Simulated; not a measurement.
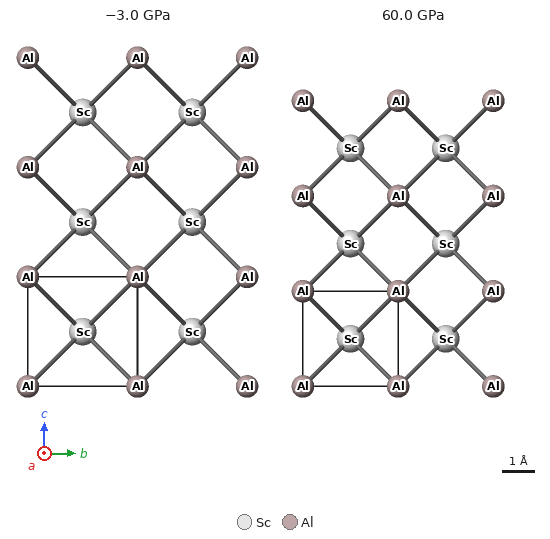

Crystalline ScAl (set up in Pm-3m), relaxed (cell and atoms) at several target pressures. The picture shows the first and the last member. The picture is a ball-and-stick view of the cell of the calculation, repeated 1 × 2 × 3 with one cell outlined, seen along the a axis.

Computed with an electronic-structure code: DFT PBE, scalar-relativistic, plane waves, PAW. Settings: plane-wave cutoff 420 eV; k-point mesh 12 × 12 × 12 at −3.0 to 8.0, 14 × 14 × 14 at 15.0 to 60.0 GPa; occupations gaussian; smearing width 0.1 eV; no spin polarisation; cell and atoms relaxed; force threshold 0.008 eV/Å.

```json
{"pressure (GPa)": "−3.0", "volume (Å³/atom)": "20.135", "a (Å)": "3.428"}
{"pressure (GPa)": "0.0", "volume (Å³/atom)": "19.292", "a (Å)": "3.379"}
{"pressure (GPa)": "3.0", "volume (Å³/atom)": "?", "a (Å)": "?"}
{"pressure (GPa)": "8.0", "volume (Å³/atom)": "17.668", "a (Å)": "3.282"}
{"pressure (GPa)": "15.0", "volume (Å³/atom)": "16.656", "a (Å)": "3.218"}
{"pressure (GPa)": "30.0", "volume (Å³/atom)": "15.125", "a (Å)": "3.116"}
{"pressure (GPa)": "60.0", "volume (Å³/atom)": "13.208", "a (Å)": "2.978"}
```

> One row is withheld. What does the calculation give there?

Murnaghan's form V = V₀(1 + B′P/B₀)^(−1/B′), with V₀ = 19.292 Å³ from the row at zero pressure, fits the other rows with B₀ = 78.4 GPa and B′ = 3.39 (largest miss 0.036 Å³). At 3.0 GPa it gives 19.292 × (1 + 3.39 × 3.0/78.4)^(−1/3.39) = 18.610 Å³ per atom. The calculation gives 18.595 Å³/atom (a = 3.338 Å). The estimate is 0.015 Å³/atom too high. From the first member to the last: Sc–Sc 3.428 → 2.978 Å, Al–Sc 2.968 → 2.579 Å.

The whole series:

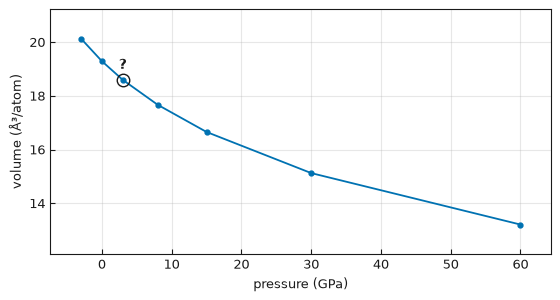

Run times: 7 of the runs behind this (inputs of 2 atoms) needed 4.8 to 16 s of wall time each (median 10 s), on 1 to 2 threads of AMD EPYC 7R43 (Zen 3), where recorded. Among them: PBE cell relaxation, 4.8 s on 2 threads. Launch command of the longest: `dft run input.yaml --threads 1 --pin off --max-ram 1331MiB --backend cpu --events-out ev --progress --plain --runs-dir out`. Some hosts were shared, and the program was a development build.
